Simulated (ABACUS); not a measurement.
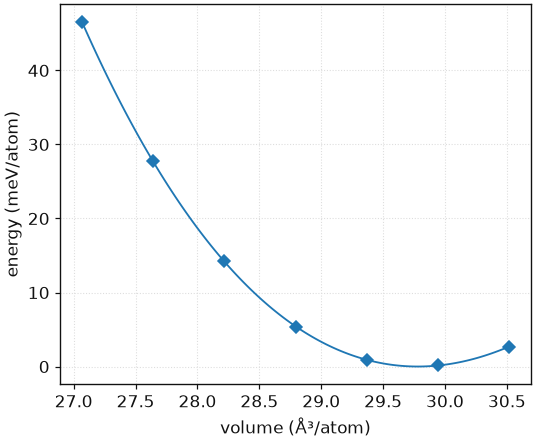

The plot gives the computed energy against volume for SnSb, space group Fm-3m (No. 225).

Starting cell:
```cif
data_structure
_symmetry_space_group_name_H-M 'P 1'
_symmetry_Int_Tables_number 1
_cell_length_a 4.3346
_cell_length_b 4.3346
_cell_length_c 4.3346
_cell_angle_alpha 60.000
_cell_angle_beta 60.000
_cell_angle_gamma 60.000
_cell_volume 57.59
loop_
_atom_site_label
_atom_site_type_symbol
_atom_site_fract_x
_atom_site_fract_y
_atom_site_fract_z
_atom_site_occupancy
Sb1 Sb 0.50000 0.50000 0.50000 1
Sn1 Sn 0.00000 0.00000 0.00000 1
```

How it was computed, with ABACUS 3.10.1: DFT in plane waves or numerical atomic orbitals with pseudopotentials, no spin polarisation; energies at scaled volumes of the given cell, shape and fractions fixed, counted from the fit's minimum, third-order Birch-Murnaghan fit. Level: PBE.

- k mesh: 8×8×8
- occupations: Fermi–Dirac
- smearing width: 0.05 eV
- potentials: PseudoDojo NC SR 0.4.1 PBE standard
- wave cutoff: 1361 eV
- density cutoff: 5442 eV
- program settings: basis TZDP

From this curve and the settings, what does the calculation give for the pressure at the same points?

The pressure falls from 6.08 GPa at volume 27.07 Å³/atom to −1.16 GPa at 30.52 Å³/atom, and changes sign near 29.78 Å³/atom.

```csv
volume (Å³/atom),pressure (GPa)
27.07,6.08
27.64,4.49
28.22,3.07
28.79,1.82
29.37,0.71
29.95,-0.28
30.52,-1.16
```

Note: home made orbitals.

Timing: 8 timed runs behind this (PBE equation of state; inputs of 2 atoms) took 11 to 84 s of wall time each (median 12 s), on 4 MPI ranks of Intel Xeon at 2.6 GHz (Ice Lake). Launch command: `OMP_NUM_THREADS=1 mpirun -np 4 abacus > log`. The hosts were shared with other jobs.
